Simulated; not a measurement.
**B12HN12 (charge +1): nudged elastic band (part 3 of 3)**

Continued. System: B12HN12 (defect cell, 25 atoms in the cell, total charge +1). Method: DFT PBE+D3(BJ), scalar-relativistic, plane waves, PAW, no spin polarisation; cutoff 420 eV, 2×2×2 k-mesh, Gaussian smearing of 0.02 eV. The structure derives from a Materials Project entry. It belongs to a series of runs on one base structure; here: climbing-image band for the jump of H by 1.41 A.

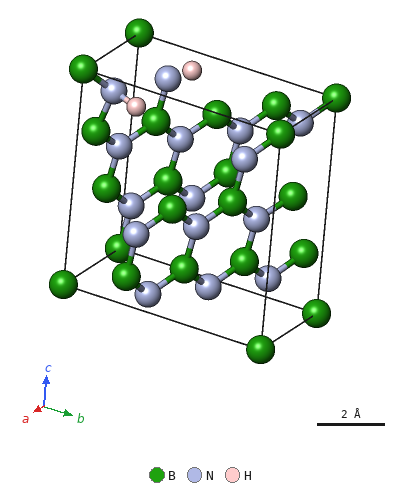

Fig. 1: The starting structure (ball-and-stick view of the cell of the calculation, seen slightly off an axis).

The last band as extended XYZ (Å, eV, eV/Å):
```
25
Lattice="-3.7615 -3.3395 -4.3377 3.7615 -3.3395 4.3377 -3.7615 3.3395 4.3377" Properties=species:S:1:pos:R:3:forces:R:3 image=0 energy=-6533.75564
B    -1.2603    0.0029    6.5041    0.0011   0.0026  -0.0034
B    -3.8123   -3.3791   -4.3676   -0.0164  -0.0008  -0.0082
B    -2.5082   -0.0491    4.3267   -0.0008  -0.0059   0.0089
B    -2.5082   -3.3814   -2.1074   -0.0006  -0.0043   0.0173
B    -1.2557   -3.3331    0.0085    0.0029   0.0042   0.0012
B    -1.2564   -0.0097    2.1681    0.0044  -0.0003  -0.0042
B     0.0055   -3.3370    2.1665   -0.0009   0.0042  -0.0050
B    -2.5082    0.0312   -0.0069    0.0009   0.0010   0.0024
B    -3.7607   -3.3330    0.0085   -0.0021   0.0033   0.0001
B    -2.5082   -3.3419    2.1654    0.0005  -0.0005   0.0037
B    -4.9657   -0.0403   -0.0300    0.0161   0.0023  -0.0080
B    -3.7600   -0.0099    2.1681   -0.0050   0.0006  -0.0043
N    -1.2553    0.0164    0.7189    0.0013  -0.0002  -0.0006
N    -3.7626   -3.3366   -1.4420   -0.0030   0.0031   0.0036
N     1.2533   -3.3199    2.8894    0.0001  -0.0011  -0.0078
N    -2.5082   -3.3319    0.7259   -0.0002  -0.0019   0.0016
N    -1.2513   -3.3388    2.8889   -0.0010   0.0003   0.0018
N    -1.2596   -0.0062    5.0577   -0.0092  -0.0016  -0.0014
N    -3.7611    0.0160    0.7189   -0.0009  -0.0013  -0.0002
N    -2.5082   -0.0335    2.8828    0.0004   0.0061   0.0032
N    -3.7650   -3.3383    2.8889    0.0001   0.0011   0.0014
N    -6.2698   -0.2938    0.7241   -0.0009  -0.0086  -0.0090
N    -5.0153    0.0030    2.8956    0.0032   0.0019   0.0043
N     0.0047   -3.3458    0.7200    0.0095  -0.0019  -0.0016
H     1.2526   -1.3422    0.7283    0.0005  -0.0023   0.0038
25
Lattice="-3.7615 -3.3395 -4.3377 3.7615 -3.3395 4.3377 -3.7615 3.3395 4.3377" Properties=species:S:1:pos:R:3:forces:R:3 image=1 energy=-6533.69081
B    -1.2573    0.0257    6.5028   -0.0173  -0.0153  -0.0042
B    -3.8168   -3.3621   -4.3692   -0.0255   0.0195  -0.0150
B    -2.4996   -0.0072    4.3267   -0.0275  -0.0618   0.0041
B    -2.5078   -3.4189   -2.1109   -0.0103   0.0617   0.0252
B    -1.2515   -3.2618    0.0046   -0.0195  -0.0996   0.0127
B    -1.2549   -0.0195    2.1688   -0.0171   0.0216   0.0022
B     0.0062   -3.2918    2.1705   -0.0072  -0.0829  -0.0093
B    -2.5138    0.0185   -0.0062   -0.0059   0.0072  -0.0059
B    -3.7550   -3.3353    0.0088   -0.0250   0.0154   0.0043
B    -2.5042   -3.3293    2.1655   -0.0129  -0.0148  -0.0020
B    -4.9764   -0.1374   -0.0269    0.0104   0.0913  -0.0061
B    -3.7598   -0.0271    2.1666   -0.0069   0.0009   0.0054
N    -1.2594    0.0262    0.7190   -0.0021  -0.0012   0.0079
N    -3.7605   -3.3661   -1.4415   -0.0162   0.0289  -0.0045
N     1.2548   -3.2984    2.8896   -0.0143  -0.0062   0.0005
N    -2.5013   -3.2936    0.7255   -0.0254  -0.0320  -0.0016
N    -1.2502   -3.3695    2.8916   -0.0180   0.0136  -0.0024
N    -1.2530   -0.0073    5.0578   -0.0233   0.0171  -0.0028
N    -3.7671   -0.0537    0.7179   -0.0014   0.0370   0.0011
N    -2.5069   -0.0258    2.8833   -0.0124  -0.0036  -0.0031
N    -3.7625   -3.3153    2.8881   -0.0106   0.0070   0.0050
N    -6.2912   -0.3557    0.7243    0.0480   0.1332  -0.0093
N    -5.0150    0.0151    2.8924   -0.0073  -0.0131  -0.0054
N     0.0122   -3.2180    0.7201   -0.0334  -0.2083  -0.0051
H     1.0426   -1.3941    0.7324    0.2810   0.0844   0.0083
25
Lattice="-3.7615 -3.3395 -4.3377 3.7615 -3.3395 4.3377 -3.7615 3.3395 4.3377" Properties=species:S:1:pos:R:3:forces:R:3 image=2 energy=-6533.44832
B    -1.2535    0.0314    6.5036   -0.0307  -0.0028  -0.0170
B    -3.8145   -3.3685   -4.3671   -0.1134   0.0671  -0.0646
B    -2.4873    0.0294    4.3261   -0.1030  -0.0562   0.0386
B    -2.5083   -3.4554   -2.1219   -0.0199   0.0354   0.1070
B    -1.2481   -3.1916   -0.0019   -0.0074  -0.1599   0.0433
B    -1.2533   -0.0293    2.1695   -0.0435   0.0187   0.0088
B     0.0065   -3.2413    2.1786   -0.0021  -0.1096  -0.0583
B    -2.5192    0.0140   -0.0036   -0.0284   0.0167  -0.0290
B    -3.7476   -3.3443    0.0069   -0.0432   0.0357   0.0191
B    -2.5004   -3.3210    2.1649   -0.0107  -0.0200  -0.0072
B    -4.9939   -0.1949   -0.0215    0.0587  -0.0227  -0.0458
B    -3.7608   -0.0273    2.1656   -0.0118  -0.0136   0.0172
N    -1.2617    0.0256    0.7193   -0.0186   0.0125   0.0185
N    -3.7581   -3.3891   -1.4427   -0.0274   0.0205   0.0004
N     1.2563   -3.2863    2.8910   -0.0385   0.0106  -0.0027
N    -2.4927   -3.2685    0.7236   -0.0564  -0.0299   0.0013
N    -1.2492   -3.3754    2.8942   -0.0489   0.0008   0.0087
N    -1.2455   -0.0165    5.0583   -0.0516   0.0343  -0.0104
N    -3.7756   -0.0784    0.7182   -0.0266   0.0047  -0.0031
N    -2.5062   -0.0207    2.8849   -0.0127   0.0154  -0.0067
N    -3.7589   -3.3145    2.8881   -0.0215   0.0223   0.0130
N    -6.3134   -0.4290    0.7252   -0.0123  -0.1043   0.0107
N    -5.0162    0.0290    2.8892   -0.0185  -0.0157  -0.0384
N     0.0238   -3.0730    0.7214   -0.1309  -0.5573  -0.0155
H     0.8245   -1.4774    0.7316    0.8194   0.7972   0.0121
25
Lattice="-3.7615 -3.3395 -4.3377 3.7615 -3.3395 4.3377 -3.7615 3.3395 4.3377" Properties=species:S:1:pos:R:3:forces:R:3 image=3 energy=-6533.06834
B    -1.2532    0.0312    6.5057    0.0032  -0.0011  -0.0014
B    -3.7995   -3.3773   -4.3572   -0.0011  -0.0036  -0.0016
B    -2.4697    0.0378    4.3181    0.0011   0.0036  -0.0016
B    -2.5123   -3.4602   -2.1415   -0.0007  -0.0080   0.0037
B    -1.2573   -3.1507   -0.0115   -0.0020   0.0082   0.0027
B    -1.2545   -0.0312    2.1680   -0.0032   0.0011  -0.0014
B     0.0047   -3.2188    2.1962    0.0007   0.0080   0.0037
B    -2.5224    0.0107    0.0016   -0.0005  -0.0031  -0.0011
B    -3.7468   -3.3502    0.0016    0.0005   0.0031  -0.0011
B    -2.5037   -3.3164    2.1654    0.0033   0.0015   0.0024
B    -5.0119   -0.1888   -0.0115    0.0020  -0.0082   0.0027
B    -3.7655   -0.0231    2.1654   -0.0033  -0.0015   0.0024
N    -1.2634    0.0236    0.7202    0.0028   0.0010   0.0022
N    -3.7611   -3.3930   -1.4447    0.0023   0.0022   0.0010
N     1.2534   -3.2860    2.8929   -0.0023  -0.0022   0.0010
N    -2.4899   -3.2622    0.7207    0.0002  -0.0024  -0.0050
N    -1.2507   -3.3730    2.8915    0.0000  -0.0009  -0.0019
N    -1.2442   -0.0236    5.0579   -0.0028  -0.0010   0.0022
N    -3.7793   -0.0773    0.7207   -0.0002   0.0024  -0.0050
N    -2.5088   -0.0225    2.8873    0.0026  -0.0017  -0.0005
N    -3.7604   -3.3170    2.8873   -0.0026   0.0017  -0.0005
N    -6.3112   -0.3935    0.7239    0.0029   0.0072   0.0032
N    -5.0186    0.0335    2.8915    0.0000   0.0009  -0.0019
N     0.0420   -2.9460    0.7239   -0.0029  -0.0072   0.0032
H     0.6269   -1.6697    0.7283    0.0000   0.0000  -0.0073
25
Lattice="-3.7615 -3.3395 -4.3377 3.7615 -3.3395 4.3377 -3.7615 3.3395 4.3377" Properties=species:S:1:pos:R:3:forces:R:3 image=4 energy=-6533.44832
B    -1.2544    0.0293    6.5071    0.0435  -0.0187   0.0088
B    -3.7819   -3.3688   -4.3493    0.1030   0.0562   0.0386
B    -2.4547    0.0290    4.3082    0.1134  -0.0671  -0.0646
B    -2.5142   -3.4376   -2.1590    0.0021   0.1096  -0.0583
B    -1.2753   -3.1446   -0.0215   -0.0587   0.0227  -0.0458
B    -1.2542   -0.0314    2.1659    0.0307   0.0028  -0.0170
B     0.0006   -3.2235    2.2157    0.0199  -0.0354   0.1070
B    -2.5216    0.0048    0.0069    0.0432  -0.0357   0.0191
B    -3.7500   -3.3535   -0.0036    0.0284  -0.0167  -0.0290
B    -2.5085   -3.3122    2.1656    0.0118   0.0136   0.0172
B    -5.0212   -0.1479   -0.0019    0.0074   0.1599   0.0433
B    -3.7688   -0.0185    2.1649    0.0107   0.0200  -0.0072
N    -1.2622    0.0165    0.7207    0.0516  -0.0343  -0.0104
N    -3.7640   -3.3927   -1.4467    0.0385  -0.0106  -0.0027
N     1.2504   -3.2899    2.8950    0.0274  -0.0205   0.0004
N    -2.4936   -3.2611    0.7182    0.0266  -0.0047  -0.0031
N    -1.2530   -3.3684    2.8892    0.0185   0.0157  -0.0384
N    -1.2459   -0.0256    5.0570    0.0186  -0.0125   0.0185
N    -3.7765   -0.0709    0.7236    0.0564   0.0299   0.0013
N    -2.5103   -0.0250    2.8881    0.0215  -0.0223   0.0130
N    -3.7630   -3.3188    2.8849    0.0127  -0.0154  -0.0067
N    -6.2930   -0.2664    0.7214    0.1309   0.5573  -0.0155
N    -5.0200    0.0359    2.8942    0.0489  -0.0008   0.0087
N     0.0441   -2.9104    0.7252    0.0123   0.1043   0.0107
H     0.4293   -1.8621    0.7316   -0.8194  -0.7972   0.0121
25
Lattice="-3.7615 -3.3395 -4.3377 3.7615 -3.3395 4.3377 -3.7615 3.3395 4.3377" Properties=species:S:1:pos:R:3:forces:R:3 image=5 energy=-6533.69081
B    -1.2528    0.0195    6.5064    0.0171  -0.0216   0.0022
B    -3.7696   -3.3323   -4.3486    0.0275   0.0619   0.0040
B    -2.4524    0.0227    4.3061    0.0255  -0.0195  -0.0150
B    -2.5138   -3.3871   -2.1671    0.0071   0.0829  -0.0093
B    -1.2928   -3.2021   -0.0269   -0.0104  -0.0913  -0.0061
B    -1.2503   -0.0257    2.1651    0.0173   0.0153  -0.0042
B     0.0001   -3.2601    2.2267    0.0103  -0.0617   0.0252
B    -2.5142   -0.0042    0.0088    0.0250  -0.0154   0.0043
B    -3.7554   -3.3580   -0.0062    0.0059  -0.0072  -0.0059
B    -2.5094   -3.3124    2.1666    0.0069  -0.0009   0.0054
B    -5.0177   -0.0777    0.0046    0.0195   0.0996   0.0127
B    -3.7650   -0.0102    2.1655    0.0129   0.0148  -0.0020
N    -1.2547    0.0073    0.7202    0.0233  -0.0171  -0.0028
N    -3.7625   -3.3806   -1.4481    0.0143   0.0062   0.0005
N     1.2528   -3.3128    2.8962    0.0162  -0.0289  -0.0045
N    -2.5021   -3.2857    0.7179    0.0014  -0.0370   0.0011
N    -1.2542   -3.3546    2.8924    0.0073   0.0131  -0.0054
N    -1.2483   -0.0262    5.0567    0.0021   0.0012   0.0079
N    -3.7679   -0.0459    0.7255    0.0254   0.0320  -0.0016
N    -2.5067   -0.0242    2.8881    0.0106  -0.0070   0.0050
N    -3.7623   -3.3137    2.8833    0.0124   0.0036  -0.0031
N    -6.2814   -0.1215    0.7201    0.0334   0.2083  -0.0051
N    -5.0190    0.0300    2.8916    0.0180  -0.0136  -0.0024
N     0.0220   -2.9838    0.7243   -0.0481  -0.1332  -0.0093
H     0.2113   -1.9454    0.7324   -0.2810  -0.0844   0.0083
25
Lattice="-3.7615 -3.3395 -4.3377 3.7615 -3.3395 4.3377 -3.7615 3.3395 4.3377" Properties=species:S:1:pos:R:3:forces:R:3 image=6 energy=-6533.75564
B    -1.2513    0.0097    6.5058   -0.0044   0.0003  -0.0042
B    -3.7610   -3.2904   -4.3486    0.0008   0.0059   0.0090
B    -2.4569    0.0396    4.3077    0.0164   0.0008  -0.0082
B    -2.5131   -3.3420   -2.1711    0.0009  -0.0042  -0.0051
B    -1.3035   -3.2992   -0.0300   -0.0162  -0.0023  -0.0080
B    -1.2474   -0.0029    2.1665   -0.0011  -0.0026  -0.0034
B     0.0005   -3.2976    2.2302    0.0005   0.0043   0.0173
B    -2.5085   -0.0065    0.0085    0.0021  -0.0033   0.0001
B    -3.7610   -3.3707   -0.0069   -0.0008  -0.0010   0.0024
B    -2.5092   -3.3296    2.1681    0.0050  -0.0006  -0.0043
B    -5.0135   -0.0064    0.0085   -0.0029  -0.0042   0.0012
B    -3.7610    0.0024    2.1654   -0.0005   0.0005   0.0037
N    -1.2481    0.0062    0.7200    0.0092   0.0016  -0.0014
N    -3.7610   -3.3591   -1.4483   -0.0001   0.0011  -0.0077
N     1.2549   -3.3424    2.8956    0.0030  -0.0031   0.0036
N    -2.5081   -3.3555    0.7189    0.0009   0.0013  -0.0002
N    -1.2539   -3.3425    2.8956   -0.0031  -0.0019   0.0043
N    -1.2524   -0.0164    5.0566   -0.0013   0.0002  -0.0006
N    -3.7610   -0.0076    0.7259    0.0002   0.0019   0.0016
N    -2.5042   -0.0012    2.8889   -0.0001  -0.0011   0.0014
N    -3.7610   -3.3060    2.8828   -0.0004  -0.0061   0.0032
N    -6.2739    0.0063    0.7200   -0.0095   0.0019  -0.0016
N    -5.0179   -0.0006    2.8889    0.0010  -0.0003   0.0019
N     0.0006   -3.0457    0.7241    0.0009   0.0086  -0.0089
H     0.0012   -1.9973    0.7283   -0.0005   0.0023   0.0038
```

The PBE+D3(BJ) path search behind this (25 atoms in its input) took 1.7 min of wall time on 4 threads of Arm Neoverse V1, with a peak memory of 1 GiB. The command was `dft run input.yaml --threads 4 --pin off --max-ram 10240MiB --backend cpu --events-out ev --progress --plain --runs-dir out`. The host was shared with other jobs. The program was a development build.
